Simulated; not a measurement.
# ScSi7O16 (cell with a defect): what the fields show

```cif
data_structure
_symmetry_space_group_name_H-M 'P 1'
_symmetry_Int_Tables_number 1
_cell_length_a 7.0453
_cell_length_b 7.0453
_cell_length_c 7.3354
_cell_angle_alpha 90.000
_cell_angle_beta 90.000
_cell_angle_gamma 90.000
_cell_volume 364.10
loop_
_atom_site_label
_atom_site_type_symbol
_atom_site_fract_x
_atom_site_fract_y
_atom_site_fract_z
_atom_site_occupancy
Sc1 Sc 0.50000 0.00000 0.50000 1
Si1 Si 0.50000 0.50000 0.03065 1
Si2 Si 0.00000 0.50000 0.50000 1
Si3 Si 0.00000 0.00000 0.96935 1
Si4 Si 0.23076 0.23564 0.23625 1
Si5 Si 0.26436 0.73076 0.76375 1
Si6 Si 0.76924 0.76436 0.23625 1
Si7 Si 0.73564 0.26924 0.76375 1
O1 O 0.15444 0.40131 0.37015 1
O2 O 0.18033 0.92609 0.85146 1
O3 O 0.72328 0.95192 0.35218 1
O4 O 0.68352 0.42892 0.91506 1
O5 O 0.42609 0.31967 0.14854 1
O6 O 0.45192 0.77672 0.64782 1
O7 O 0.92892 0.81648 0.08494 1
O8 O 0.90131 0.34556 0.62985 1
O9 O 0.07108 0.18352 0.08494 1
O10 O 0.09869 0.65444 0.62985 1
O11 O 0.57391 0.68033 0.14854 1
O12 O 0.54808 0.22328 0.64782 1
O13 O 0.27672 0.04808 0.35218 1
O14 O 0.31648 0.57108 0.91506 1
O15 O 0.84556 0.59869 0.37015 1
O16 O 0.81967 0.07391 0.85146 1
```

Spin-polarised.

Computed with DFT PBEsol, scalar-relativistic, plane waves, PAW.

Core electrons are frozen (PAW), and the valence fields are smoothed inside the atomic spheres.

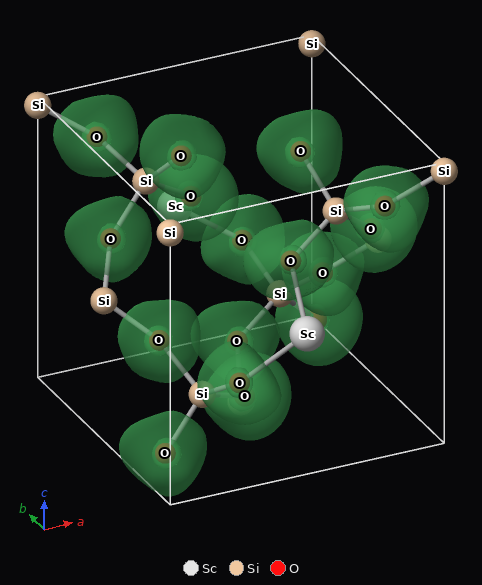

Figure 1. Isosurface of the ELF at 0.65 (green), seen at an oblique angle. Only the valence region is drawn (cores and ρ < 0.01 e/Å³ removed). Sticks mark near contacts.

> What do the ELF domains correspond to?

The ELF exceeds this value in 16 regions on O in which the atom's valence shell and bonds are merged, counted in one cell of 24 atoms. Regions shared between cells count once. Along the contacts the grid gives the following. Si–O (1.60 Å): the ELF peaks at about 0.85 between the atoms (a short, strongly polar bond). Sc–O (1.94 Å): the ELF peaks at about 0.85 in the valence shell of O, 0.6 Å from its nucleus, and drops to about 0.20 between the two atoms; no localised pair shows between them.

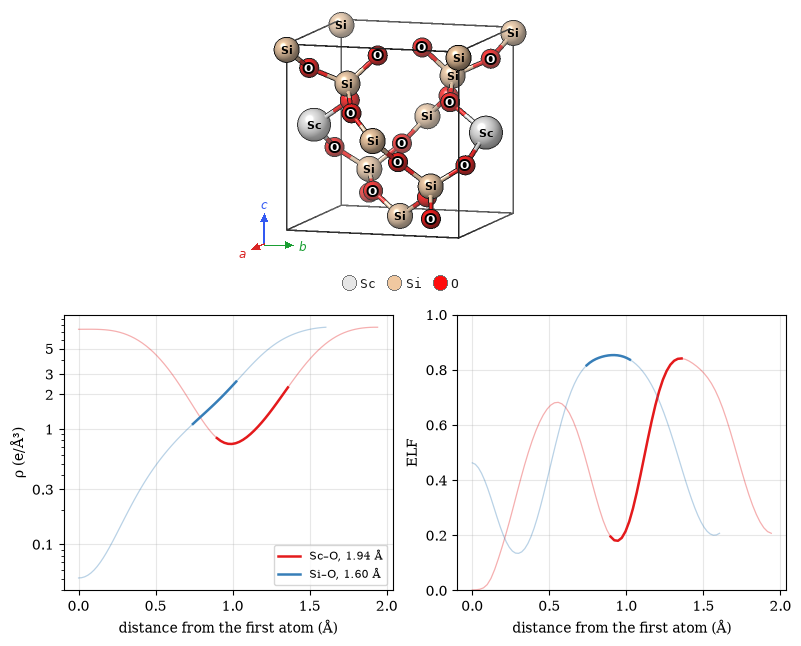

Figure 2. Valence pseudo-density and ELF along straight lines between neighbouring atoms. Thin, pale parts lie inside the atomic spheres. The structure is drawn too.

> What can be read from the curves?

Sc–O (1.94 Å): the density is about 0.75 e/Å³ at the midpoint; the ELF peaks at about 0.85 in the valence shell of O, 0.6 Å from its nucleus, and drops to about 0.20 between the two atoms: no localised pair shows between them.
Si–O (1.60 Å): the density is about 1.3 e/Å³ at the midpoint; the ELF peaks at about 0.85 between the atoms; a short, strongly polar bond.

The PBEsol relaxation behind this (24 atoms in its input) took 14 s of wall time on 8 threads of Arm Neoverse V2, with a peak memory of 0.71 GiB. The command was `dft run input.yaml --threads 8 --pin off --max-ram 16384MiB --backend cpu --events-out ev --progress --plain --runs-dir out`. The host was shared, and the program was a development build.
